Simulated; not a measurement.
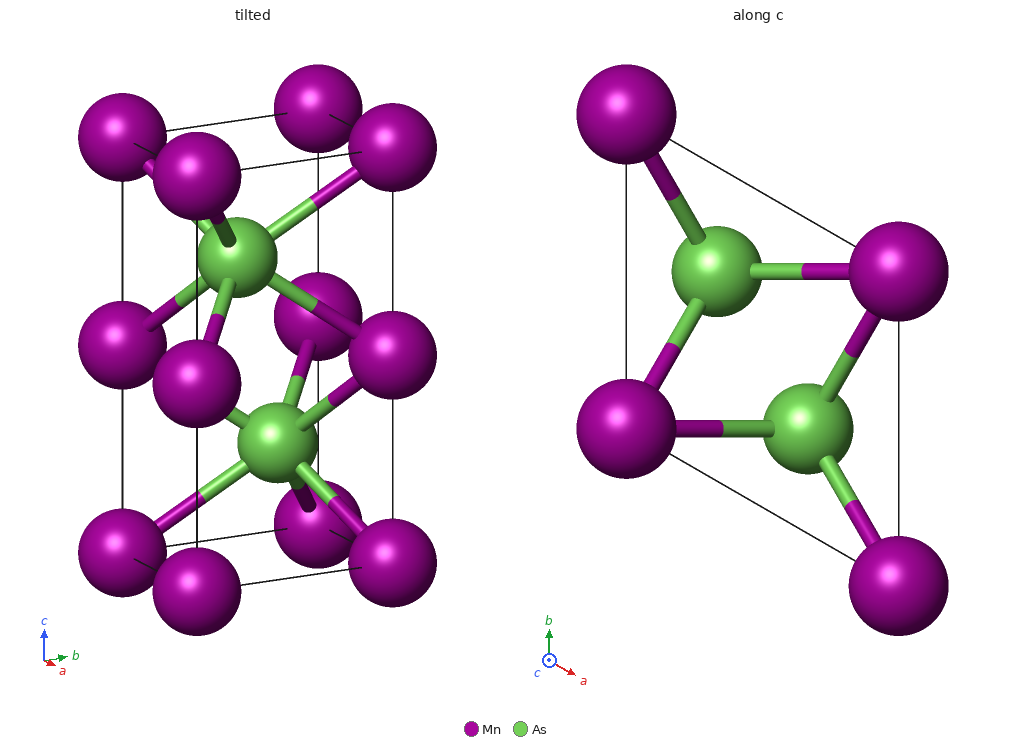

A ball-and-stick rendering, viewed slightly off an axis and along the c axis. Atoms at the boundary of the conventional unit cell (the box) are drawn once for each face, edge or corner they touch. Cell: a = 3.66 Å, b = 3.66 Å, c = 5.50 Å, α = 90.00°, β = 90.00°, γ = 120.00°.

The model was built from a structure as deposited in the Crystallography Open Database. Earlier steps of the study may have refined or changed the cell and positions. The program was used for an electronic-structure calculation on it.

### Describe the arrangement of the atoms.

The solid is MnAs. It belongs to space group P6_3/mmc (No. 194) and has a primitive hexagonal lattice. Its structure type: nickel arsenide (NiAs) type. Content of the cell: 2 Mn, 2 As (Z = 2). Mn is coordinated by six As in an octahedral arrangement at about 2.5 Å. Each As atom has six Mn in a distorted trigonal prismatic arrangement at about 2.5 Å around it. Some metal-metal contacts may not be counted. The bonds build a three-dimensional framework.

Run with DFT PBE, scalar-relativistic, plane waves, PAW and these settings: 420 eV cutoff, a 12×12×8 sampling of the Brillouin zone, Gaussian smearing of 0.1 eV, collinear spins.

### Which atoms carry magnetic moments in this run, and how do they order?

The state reached is ferromagnetic. Sizes: Mn 2.9 μB; net moment 5.7 μB in the run's cell of 4 atoms.

### Is it conducting or gapped at this level?

No gap: in this calculation bands cross the Fermi level.

### State the Bader charges by element.

Mn +0.65 e; As -0.65 e.

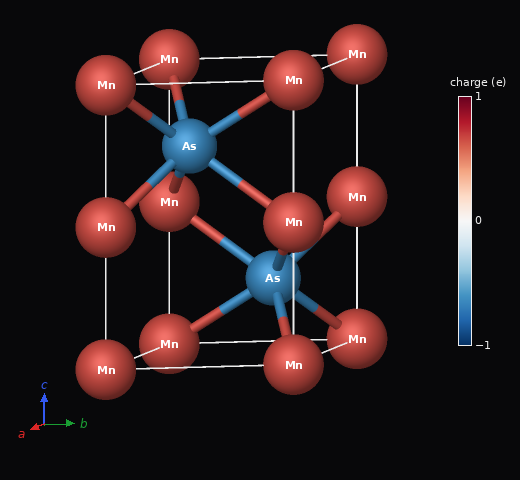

The atoms coloured by those charges. The run's cell of 4 atoms is drawn.

### Has the structure come to rest?

Yes. All forces vanish to within 0.01 eV/Å. The pressure is 0.0 GPa, close to zero.

Cost: a run of the calculation behind this (4 atoms in its input, 2 SCF iterations) took 2.8 min (wall time) on one thread of Arm Neoverse N1, with a peak memory of 0.74 GiB. Command: `dft run input.yaml --threads 1 --pin off --max-ram 2560MiB --backend cpu --events-out ev --progress --plain --runs-dir out`. The host was shared with other jobs. The program was a development build.
